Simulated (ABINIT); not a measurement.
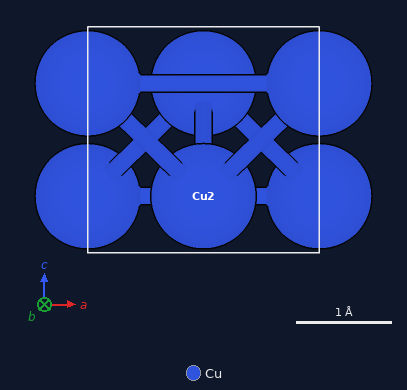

*The input geometry (ball-and-stick view of the cell 2 times as large as that of the calculation, set on its symmetry axes, along the b axis; atoms are numbered from 1 in the order of the input).*

Near neighbours in the crystal (not all of them lie inside the picture): Cu has 10 Cu at 2.38 to 2.51 Å.

**Single-point calculation of Cu**

The run: single-point calculation of Cu (Cmcm, 2 atoms in the cell). Method and program: Kohn-Sham DFT of a periodic cell, PBE, JTH PAW PBE v2.0, no spin polarisation (ABINIT 10.8.3).

The structure derives from a Materials Project entry. The geometry was changed: uniaxial strain of -4 %.

## Input file
```
pp_dirpath "./"
pseudos "Cu.GGA_PBE-JTH.xml"

acell 7.8591335051 7.8591335051 4.4908882197
rprim
     0.2929792025    -0.9561188142     0.0000000000
     0.2929792025     0.9561188142     0.0000000000
     0.0000000000     0.0000000000     1.0000000000
ntypat 1
znucl 29
natom 2
typat 1 1
xcart
     2.3025626669    -5.5024463330     3.3681661648
     2.3025626669     5.5024463330     1.1227220549
chkprim 0
chksymtnons 0
tolsym 1.0e-6

ecut 26.0
pawecutdg 48.0
pawxcdev 0

kptopt 1
ngkpt 9 9 9
nshiftk 1
shiftk 0.0 0.0 0.0

ixc 11

nband 23
occopt 3
tsmear 0.05 eV

nstep 100
tolvrs 1.0e-9

iomode 3
prtwf 0
prtden 0
prteig 0
prtebands 0
enunit 1
```

Machine: 1 thread of Intel Xeon @ 2.50GHz (Skylake/Cascade Lake), 12 GiB of memory available, shared host.

Command:
```bash
abinit run.abi > log 2>&1
```

## Output
```
.Version 10.8.3 of ABINIT
 Symmetries : space group Cm c m (# 63); Bravais oC (1-face-center ortho.)
================================================================================
 Values of the parameters that define the memory need of the present run
     intxc =       0    ionmov =       0      iscf =      17    lmnmax =      18
     lnmax =       6     mgfft =      40  mpssoang =       3    mqgrid =    3001
     natom =       2  nloc_mem =       2    nspden =       1   nspinor =       1
    nsppol =       1      nsym =       8    n1xccc =       1    ntypat =       1
    occopt =       3   xclevel =       2
       mpw =         998          nfft =       38400          nkpt =         125
 PAW method is used; the additional fine FFT grid is defined by:
   mgfftf=        50    nfftf =     75000
================================================================================
================================================================================

--------------------------------------------------------------------------------
------------- Echo of variables that govern the present computation ------------
--------------------------------------------------------------------------------
 -outvars: echo values of preprocessed input variables --------
            acell      7.8591335051E+00  7.8591335051E+00  4.4908882197E+00 Bohr
              amu      6.35460000E+01
          chkprim           0
      chksymtnons           0
             ecut      2.60000000E+01 Hartree
           enunit           1
                       outvar_i_n : Printing only first  50 k-points.
              ixc          11
                       outvar_i_n : Printing only first  50 k-points.
         kptrlatt        9    0    0      0    9    0      0    0    9
          kptrlen      4.04179940E+01
            natom           2
            nband          23
            ngfft          40      40      24
          ngfftdg          50      50      30
             nkpt         125
            nstep         100
             nsym           8
           ntypat           1
                       prtocc : prtvol=0, do not print more k-points.
           occopt           3
        pawecutdg      4.80000000E+01 Hartree
         pawxcdev           0
           prtden           0
        prtebands           0
           prteig           0
            prtwf           0
            rprim      2.9297920250E-01 -9.5611881420E-01  0.0000000000E+00
                       2.9297920250E-01  9.5611881420E-01  0.0000000000E+00
                       0.0000000000E+00  0.0000000000E+00  1.0000000000E+00
          spgroup          63
           tolsym      1.00000000E-06
           tolvrs      1.00000000E-09
           tsmear      1.83746611E-03 Hartree
            typat      1  1
           useylm           1
                       outvars : Printing only first  50 k-points.
           xangst      1.2184636892E+00 -2.9117692017E+00  1.7823567757E+00
                       1.2184636892E+00  2.9117692017E+00  5.9411892524E-01
            xcart      2.3025626669E+00 -5.5024463330E+00  3.3681661648E+00
                       2.3025626669E+00  5.5024463330E+00  1.1227220549E+00
             xred      8.6613335006E-01  1.3386665004E-01  7.5000000000E-01
                       1.3386665004E-01  8.6613335006E-01  2.5000000000E-01
            znucl       29.00000

================================================================================

 chkinp: Checking input parameters for consistency.

================================================================================
== DATASET  1 ==================================================================

--- !DatasetInfo
iteration_state: {dtset: 1, }
dimensions: {natom: 2, nkpt: 125, mband: 23, nsppol: 1, nspinor: 1, nspden: 1, mpw: 998, }
cutoff_energies: {ecut:  26.0, pawecutdg:  48.0, }
electrons: {nelect:   3.80000000E+01, charge:   0.00000000E+00, occopt:   3.00000000E+00, tsmear:   1.83746611E-03, }
meta: {optdriver: 0, ionmov: 0, optcell: 0, iscf: 17, paral_kgb: 0, }
...

 Exchange-correlation functional for the present dataset will be:
  GGA: Perdew-Burke-Ernzerhof functional - ixc=11
  J.P.Perdew, K.Burke, M.Ernzerhof, PRL 77, 3865 (1996)

 Real(R)+Recip(G) space primitive vectors, cartesian coordinates (Bohr,Bohr^-1):
 R(1)=  2.3025627 -7.5142654  0.0000000  G(1)=  0.2171494 -0.0665401  0.0000000
 R(2)=  2.3025627  7.5142654  0.0000000  G(2)=  0.2171494  0.0665401  0.0000000
 R(3)=  0.0000000  0.0000000  4.4908882  G(3)=  0.0000000  0.0000000  0.2226731
 Unit cell volume ucvol=  1.5540330E+02 bohr^3
 Angles (23,13,12)=  9.00000000E+01  9.00000000E+01  1.45927198E+02 degrees

 Coarse grid specifications (used for wave-functions):

 getcut: wavevector=  0.0000  0.0000  0.0000  ngfft=  40  40  24
         ecut(hartree)=     26.000   => boxcut(ratio)=   2.21900

 getcut : COMMENT -
  Note that boxcut > 2.2 ; recall that boxcut=Gcut(box)/Gcut(sphere) = 2
  is sufficient for exact treatment of convolution.
  Such a large boxcut is a waste : you could raise ecut
  e.g. ecut=   32.005889 Hartrees makes boxcut=2

 Fine grid specifications (used for densities):

 getcut: wavevector=  0.0000  0.0000  0.0000  ngfft=  50  50  30
         ecut(hartree)=     48.000   => boxcut(ratio)=   2.04035

--- Pseudopotential description ------------------------------------------------
- pspini: atom type   1  psp file is ./Cu.GGA_PBE-JTH.xml
 Pseudopotential format is: paw10
 basis_size (lnmax)=  6 (lmn_size= 18), orbitals=   0   0   1   1   2   2
 Spheres core radius: rc_sph= 2.00090475
 Shapefunction is SIN type: shapef(r)=[sin(pi*r/rshp)/(pi*r/rshp)]**2
 Radius for shape functions =  1.80603571
 Compensation charge density is not taken into account in XC energy/potential

   2.82807967E+03                                ecore*ucvol(ha*bohr**3)
--------------------------------------------------------------------------------

================================================================================

--- !BeginCycle
iteration_state: {dtset: 1, }
solver: {iscf: 17, nstep: 100, nline: 4, wfoptalg: 10, }
tolerances: {tolvrs: 1.00E-09, }
...

     iter   Etot(hartree)      deltaE(h)  residm     nres2
 ETOT  1  -390.97467604258    -3.910E+02 4.799E+01 2.026E+01
 ETOT  2  -396.03537778392    -5.061E+00 1.711E-01 7.176E+01
 ETOT  3  -395.95715028109     7.823E-02 1.335E-01 2.070E+01
 ETOT  4  -395.91650928980     4.064E-02 2.839E-02 1.165E+00
 ETOT  5  -395.91356867921     2.941E-03 4.319E-02 1.164E-01
 ETOT  6  -395.91348124452     8.743E-05 2.175E-03 9.967E-02
 ETOT  7  -395.91324797121     2.333E-04 2.392E-03 1.132E-03
 ETOT  8  -395.91324990392    -1.933E-06 8.999E-04 5.496E-05
 ETOT  9  -395.91325013745    -2.335E-07 6.282E-04 5.669E-05
 ETOT 10  -395.91325002042     1.170E-07 2.494E-04 1.081E-06
 ETOT 11  -395.91325002285    -2.436E-09 2.838E-04 1.996E-07
 ETOT 12  -395.91325002261     2.470E-10 6.426E-05 1.648E-08
 ETOT 13  -395.91325002261    -1.592E-12 1.155E-04 7.583E-09
 ETOT 14  -395.91325002259     1.887E-11 2.587E-05 1.514E-09
 ETOT 15  -395.91325002259     3.809E-12 4.452E-05 3.762E-10

 At SCF step   15       nres2   =  3.76E-10 < tolvrs=  1.00E-09 =>converged.

 Cartesian components of stress tensor (hartree/bohr^3)
  sigma(1 1)= -2.99794720E-04  sigma(3 2)=  0.00000000E+00
  sigma(2 2)= -3.92986232E-04  sigma(3 1)=  0.00000000E+00
  sigma(3 3)= -7.78486733E-04  sigma(2 1)=  0.00000000E+00

--- !ResultsGS
iteration_state: {dtset: 1, }
comment   : Summary of ground state results
lattice_vectors:
- [  2.3025627,  -7.5142654,   0.0000000, ]
- [  2.3025627,   7.5142654,   0.0000000, ]
- [  0.0000000,   0.0000000,   4.4908882, ]
lattice_lengths: [   7.85913,    7.85913,    4.49089, ]
lattice_angles: [ 90.000,  90.000, 145.927, ] # degrees, (23, 13, 12)
lattice_volume:   1.5540330E+02
convergence: {deltae:  3.809E-12, res2:  3.762E-10, residm:  4.452E-05, diffor: null, }
etotal    :  -3.95913250E+02
entropy   :   0.00000000E+00
fermie    :   2.71978995E-01
cartesian_stress_tensor: # hartree/bohr^3
- [ -2.99794720E-04,   0.00000000E+00,   0.00000000E+00, ]
- [  0.00000000E+00,  -3.92986232E-04,   0.00000000E+00, ]
- [  0.00000000E+00,   0.00000000E+00,  -7.78486733E-04, ]
pressure_GPa:   1.4429E+01
xred      :
- [  8.6613E-01,   1.3387E-01,   7.5000E-01, Cu]
- [  1.3387E-01,   8.6613E-01,   2.5000E-01, Cu]
cartesian_forces: # hartree/bohr
- [  1.54943630E-19,  -1.71898763E-03,  -0.00000000E+00, ]
- [ -1.54943630E-19,   1.71898763E-03,  -0.00000000E+00, ]
force_length_stats: {min:   1.71898763E-03, max:   1.71898763E-03, mean:   1.71898763E-03, }
...

 Integrated electronic density in atomic spheres:
 ------------------------------------------------
 Atom  Sphere_radius  Integrated_density
    1        2.00090         17.41471602
    2        2.00090         17.41471602

================================================================================

 ----iterations are completed or convergence reached----

 Mean square residual over all n,k,spin=   29.776E-09; max=  44.518E-06
 reduced coordinates (array xred) for    2 atoms
       0.866133350058      0.133866650044      0.750000000000
       0.133866650044      0.866133350058      0.250000000000
 rms dE/dt=  1.0547E-02; max dE/dt=  1.2917E-02; dE/dt below (all hartree)
    1      -0.012916929270      0.012916929270      0.000000000000
    2       0.012916929270     -0.012916929270      0.000000000000

 cartesian coordinates (angstrom) at end:
    1      1.21846368917290    -2.91176920166500     1.78235677572432
    2      1.21846368917290     2.91176920166500     0.59411892524144

 cartesian forces (hartree/bohr) at end:
    1      0.00000000000000    -0.00171898762811    -0.00000000000000
    2     -0.00000000000000     0.00171898762811    -0.00000000000000
 frms,max,avg= 9.9245797E-04 1.7189876E-03   0.000E+00  0.000E+00  0.000E+00 h/b

 cartesian forces (eV/Angstrom) at end:
    1      0.00000000000000    -0.08839389786362    -0.00000000000000
    2     -0.00000000000000     0.08839389786362    -0.00000000000000
 frms,max,avg= 5.1034241E-02 8.8393898E-02   0.000E+00  0.000E+00  0.000E+00 e/A
 length scales=  7.859133505100  7.859133505100  4.490888219700 bohr
              =  4.158874345522  4.158874345522  2.376475700966 angstroms
 Fermi (or HOMO) energy (eV) =   7.40093   Average Vxc (eV)= -12.09684
 Eigenvalues (   eV  ) for nkpt= 125  k points:
 kpt#   1, nband= 23, wtk=  0.00137, kpt=  0.0000  0.0000  0.0000 (reduced coord)
-105.31695 -105.29588  -62.76261  -62.64882  -62.62206  -62.61135  -62.59850  -62.58301
  -2.19257    2.15458    3.04260    3.52572    4.40033    4.45687    4.95825    5.30884
   5.59714    5.73445    5.97311    6.98379   12.14637   23.99036   25.51345
 prteigrs : prtvol=0 or 1, do not print more k-points.

--- !EnergyTerms
iteration_state     : {dtset: 1, }
comment             : Components of total free energy in Hartree
kinetic             :  2.20008454904705E+01
hartree             :  8.33425890902715E+01
xc                  : -5.51745104869612E+00
Ewald energy        : -2.42160231290597E+02
psp_core            :  1.81983247130300E+01
local_psp           : -2.07278450549517E+02
PAW spherical_terms : -6.44986874414685E+01
internal            : -3.95913061036506E+02
'-kT*entropy'       : -1.96011155128561E-04
total_energy        : -3.95913257047661E+02
total_energy_eV     : -1.07733485574283E+04
...

--- !EnergyTermsDC
iteration_state     : {dtset: 1, }
comment             : '"Double-counting" decomposition of free energy'
band_energy         : -3.96781317803564E+01
Ewald energy        : -2.42160231290597E+02
psp_core            :  1.81983247130300E+01
xc_dc               : -8.17361269073549E+01
PAW spherical_terms : -5.05368887461519E+01
internal            : -3.95913054011430E+02
'-kT*entropy'       : -1.96011155128561E-04
total_energy_dc     : -3.95913250022585E+02
total_energy_dc_eV  : -1.07733483662662E+04
...

--- !EnergyTermsWithPAWCore
iteration_state     : {dtset: 1, }
comment             : 'Components of total free energy, including PAW core contributions'
Total energy        : -3.30995964132686E+03
Total energy DC     : -3.30995963430179E+03
Total energy (eV)   : -9.00685902587540E+04
Total energy DC (eV): -9.00685900675919E+04
...

 Cartesian components of stress tensor (hartree/bohr^3)
  sigma(1 1)= -2.99794720E-04  sigma(3 2)=  0.00000000E+00
  sigma(2 2)= -3.92986232E-04  sigma(3 1)=  0.00000000E+00
  sigma(3 3)= -7.78486733E-04  sigma(2 1)=  0.00000000E+00

-Cartesian components of stress tensor (GPa)         [Pressure=  1.4429E+01 GPa]
- sigma(1 1)= -8.82026518E+00  sigma(3 2)=  0.00000000E+00
- sigma(2 2)= -1.15620541E+01  sigma(3 1)=  0.00000000E+00
- sigma(3 3)= -2.29038704E+01  sigma(2 1)=  0.00000000E+00

== END DATASET(S) ==============================================================
================================================================================

 -outvars: echo values of variables after computation  --------
            acell      7.8591335051E+00  7.8591335051E+00  4.4908882197E+00 Bohr
           etotal     -3.9591325002E+02
            fcart      1.5494363008E-19 -1.7189876281E-03 -0.0000000000E+00
                      -1.5494363008E-19  1.7189876281E-03 -0.0000000000E+00
            rprim      2.9297920250E-01 -9.5611881420E-01  0.0000000000E+00
                       2.9297920250E-01  9.5611881420E-01  0.0000000000E+00
                       0.0000000000E+00  0.0000000000E+00  1.0000000000E+00
           strten     -2.9979471997E-04 -3.9298623175E-04 -7.7848673308E-04
                       0.0000000000E+00  0.0000000000E+00  0.0000000000E+00
           xangst      1.2184636892E+00 -2.9117692017E+00  1.7823567757E+00
                       1.2184636892E+00  2.9117692017E+00  5.9411892524E-01
             xred      8.6613335006E-01  1.3386665004E-01  7.5000000000E-01
                       1.3386665004E-01  8.6613335006E-01  2.5000000000E-01
 Calculation completed.
```

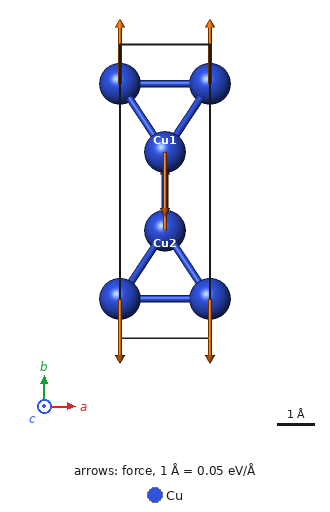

*Forces on the atoms as orange arrows (ball-and-stick view of the cell 2 times as large as that of the calculation, set on its symmetry axes, along the c axis; atoms are numbered from 1 in the order of the input).*

The largest act on Cu1, Cu2 (0.09 eV/Å). The geometry is not a stationary point of this energy.

## Summary

- outcome: converged
- space group (tolerance 0.01 Å): Cmcm (63)
- electrons treated: 38
- free energy: −10773.3484 eV
- Fermi energy: 7.401 eV
- gap on the k-point mesh: none (metallic)
- pressure: 14.43 GPa
- largest force (length of the vector): 0.088 eV/Å
- wall time: 4.9 min
- peak memory: 0.18 GiB
